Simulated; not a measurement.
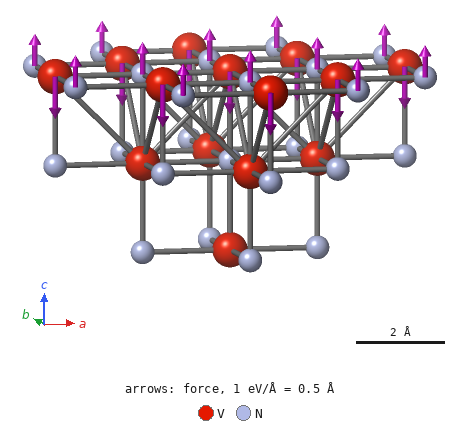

Starting geometry of a slab of composition VN (cut from the Fm-3m phase) with the computed forces as purple arrows. Style: ball-and-stick. Shown: the atoms within 5.0 Å of the atom that moves most (axes of the 1 × 2 repeat of the cell, outlined in the plane, without the vacuum (origin shifted)), slightly off an axis.

Case: flat (0 0 1) slab. 12 atoms are held fixed.

Method: DFT PBE, scalar-relativistic, plane waves, PAW.

Input
```yaml
crystal:
  lattice:
    - [12.3497540943, 0.0, 0.0]
    - [0.0, 4.1165846981, 0.0]
    - [0.0, 0.0, 18.1748770472]
  atoms:
    - { symbol: V, position: [0.0, 0.0, 0.0825315074] }
    - { symbol: "N", position: [0.1666666667, 0.0, 0.0825315074] }
    - { symbol: V, position: [0.0, 0.5, 0.195780821] }
    - { symbol: "N", position: [0.1666666667, 0.5, 0.195780821] }
    - { symbol: V, position: [0.1666666667, 0.0, 0.195780821] }
    - { symbol: "N", position: [0.0, 0.0, 0.195780821] }
    - { symbol: V, position: [0.1666666667, 0.5, 0.0825315074] }
    - { symbol: "N", position: [0.0, 0.5, 0.0825315074] }
    - { symbol: V, position: [0.3333333333, 0.0, 0.0825315074] }
    - { symbol: "N", position: [0.5, 0.0, 0.0825315074] }
    - { symbol: V, position: [0.3333333333, 0.5, 0.195780821] }
    - { symbol: "N", position: [0.5, 0.5, 0.195780821] }
    - { symbol: V, position: [0.5, 0.0, 0.195780821] }
    - { symbol: "N", position: [0.3333333333, 0.0, 0.195780821] }
    - { symbol: V, position: [0.5, 0.5, 0.0825315074] }
    - { symbol: "N", position: [0.3333333333, 0.5, 0.0825315074] }
    - { symbol: V, position: [0.6666666667, 0.0, 0.0825315074] }
    - { symbol: "N", position: [0.8333333333, 0.0, 0.0825315074] }
    - { symbol: V, position: [0.6666666667, 0.5, 0.195780821] }
    - { symbol: "N", position: [0.8333333333, 0.5, 0.195780821] }
    - { symbol: V, position: [0.8333333333, 0.0, 0.195780821] }
    - { symbol: "N", position: [0.6666666667, 0.0, 0.195780821] }
    - { symbol: V, position: [0.8333333333, 0.5, 0.0825315074] }
    - { symbol: "N", position: [0.6666666667, 0.5, 0.0825315074] }
    - { symbol: V, position: [0.0, 0.0, 0.3090301345] }
    - { symbol: "N", position: [0.1666666667, 0.0, 0.3090301345] }
    - { symbol: V, position: [0.1666666667, 0.5, 0.3090301345] }
    - { symbol: "N", position: [0.0, 0.5, 0.3090301345] }
    - { symbol: V, position: [0.3333333333, 0.0, 0.3090301345] }
    - { symbol: "N", position: [0.5, 0.0, 0.3090301345] }
    - { symbol: V, position: [0.5, 0.5, 0.3090301345] }
    - { symbol: "N", position: [0.3333333333, 0.5, 0.3090301345] }
    - { symbol: V, position: [0.6666666667, 0.0, 0.3090301345] }
    - { symbol: "N", position: [0.8333333333, 0.0, 0.3090301345] }
    - { symbol: V, position: [0.8333333333, 0.5, 0.3090301345] }
    - { symbol: "N", position: [0.6666666667, 0.5, 0.3090301345] }
basis:
  ecutwfc: 420
kpoints:
  mp_grid: { grid: [3, 8, 1] }
hamiltonian:
  xc: pbe
scf:
  occupations: { method: gaussian, width: 0.1 }
output:
  forces: true
  eigenvalues: true
  populations: true
  write_density: true
  write_potential: true
  elf: true
  volumetric_format: npy
relax:
  adjacent_minimum: "off"
  f_tol: 0.02
  max_steps: 45
  constraints: [{ sites: [0, 1, 6, 7, 8, 9, 14, 15, 16, 17, 22, 23] }]
efield:
  axis: 3
  dipole_correction: true
  ramp_width: 0.04
```

Launched with:
```bash
dft run input.yaml --threads 4 --pin off --max-ram 11264MiB --backend cpu --events-out ev --progress --plain --runs-dir out
```

Q: Is this structure relaxed? If not, where do the atoms go?

A: It isn't relaxed: the largest force vector, on V atoms, is 1.97 eV/Å. The atoms end up moving mostly along the starting forces (cosine between the two patterns 0.89). The energy falls by 1.549 eV per cell of the calculation in 5 geometry steps. Largest force component left free by the constraints: 2 eV/Å at the start, 0.0071 eV/Å at the end. The largest moves, 0.19 Å, are those of V25, V27, V29, V31, V33 and V35. V25 goes along the normal (−c). By element the largest moves are V 0.19 Å, N 0.07 Å. The lattice vectors keep their values. Near-neighbour distances that change, for instance: N14–V29 2.058 → 1.939 Å, V21–V25 2.911 → 2.793 Å, V21–N34 2.058 → 2.148 Å, V1–N6 2.058 → 1.985 Å. Bond angles that change, for instance: V25–N28–V25 180.0° → 165.6°, V3–N28–V25 90.0° → 82.8°, V3–N6–V3 180.0° → 177.2°. The run took 6.6 min on 4 threads of Arm Neoverse V2, with other jobs on the host, peak memory 3.9 GiB.
